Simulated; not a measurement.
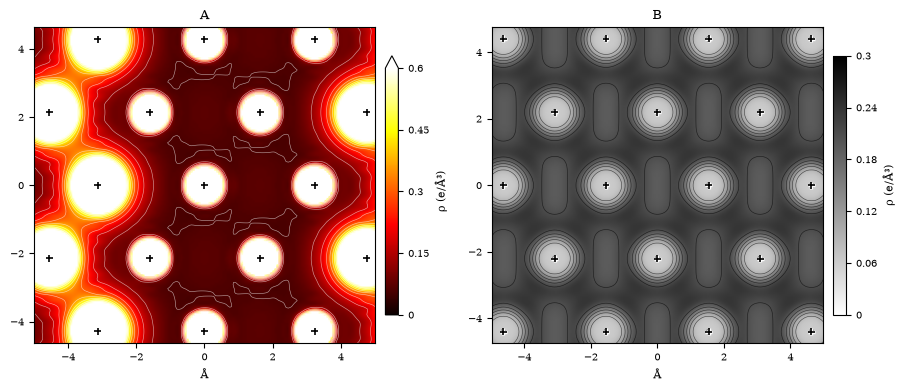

The valence charge density (pseudo) of 2 systems, each on a plane through atoms (crosses mark nuclei in the plane).

Computed with an electronic-structure code, DFT r2SCAN, scalar-relativistic, plane waves, PAW.

System 1: Al, the (011) plane of the conventional cell. Space group I4/mmm; a structure from a database of computed crystals, not necessarily the ambient phase; changed on purpose from its base cell (strain -0.030 along x and y, -0.015 along z, atoms carried along); computed pressure about 8 GPa in this cell; computed without spin polarisation.

System 2: Li$_{2}$Ga, the (100) plane of the conventional cell. Space group Cmcm; changed on purpose from its base cell (volume × 0.97, shape and atoms relaxed).

### Which map belongs to which system?

Panel A is system 2, Li$_{2}$Ga: the plane holds Li and Ga. Ga–Ga (2.57 Å): ρ at the midpoint is about 0.33 e/Å³. Panel B is system 1, Al: the plane holds Al. Al–Al (2.69 Å): ρ at the midpoint is about 0.23 e/Å³.

Wall times: r2SCAN single point, 11 s; r2SCAN fixed-volume relaxation (6 atoms), 3.1 min. They ran on one thread of Arm Neoverse V1. This isn't a like-for-like benchmark. The hosts were shared, and the program was a development build.
